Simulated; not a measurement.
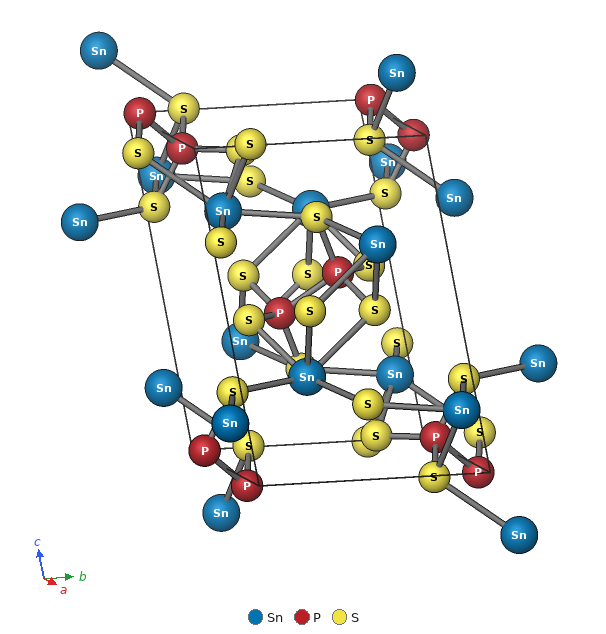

The crystal in a ball-and-stick representation, seen slightly off an axis. The conventional unit cell is outlined; an atom on or near a face, edge or corner is repeated at each equivalent position. Bonded atoms from the next cells complete the picture.

SnPS$_{3}$, space group P2_1/c (No. 14), a = 6.530 Å, b = 7.465 Å, c = 11.363 Å, α = 90.00°, β = 123.95°, γ = 90.00°. Its origin is a structure listed in the Materials Project. Earlier steps of the study may have refined or changed the cell and positions. It was run through an electronic-structure code as a DFT input.

This one geometry was computed with an electronic-structure code (DFT, plane waves, PAW) at five levels of theory: HSE06, PBE0, r2SCAN, PBE with spin-orbit coupling and PBE.

> Which level gives the highest pressure at this volume, and what does that say about its equilibrium volume?

Highest: PBE with spin-orbit coupling (2.3 GPa) and PBE (2.3 GPa), which points to the largest equilibrium volume. Lowest, with the smallest volume: HSE06 (0.5 GPa), PBE0 (0.4 GPa) and r2SCAN (0.8 GPa). Levels within 0.5 GPa of each other can't be told apart.

> How does the band gap change with the level of theory?

PBE with spin-orbit coupling: a gap of 1.57 eV, indirect; PBE: a gap of 1.60 eV, indirect; r2SCAN: a gap of 1.82 eV, indirect; HSE06: a gap of 2.22 eV, indirect; PBE0: a gap of 2.86 eV, indirect.

> Collect the results in a table.

| level | cutoff (eV) | k-mesh of the run's cell | gap (eV) | pressure (GPa) |
| --- | --- | --- | --- | --- |
| HSE06 | 420 | 4×2×2 | 2.22 | 0.5 |
| PBE0 | 420 | 4×2×2 | 2.86 | 0.4 |
| r2SCAN | 500 | 6×4×4 | 1.82 | 0.8 |
| PBE with spin-orbit coupling | 420 | 6×4×4 | 1.57 | 2.3 |
| PBE | 420 | 6×4×4 | 1.60 | 2.3 |

Gaps are taken on the k-mesh, the band path or extra points of each run.

Time and hardware: 5 timed runs behind this (inputs of 20 atoms) took 37 s to 3.8 min of wall time each (median 38 s), on one NVIDIA H100 GPU, with 2 threads of AMD EPYC 7R13 (Zen 3). Among them: PBE band structure, 37 s; r2SCAN single point, 38 s; HSE06 single point, 3.6 min; PBE0 single point, 3.8 min. Each time covers all that its run computed. The hosts were shared, so the times are rough. The program was a development build.
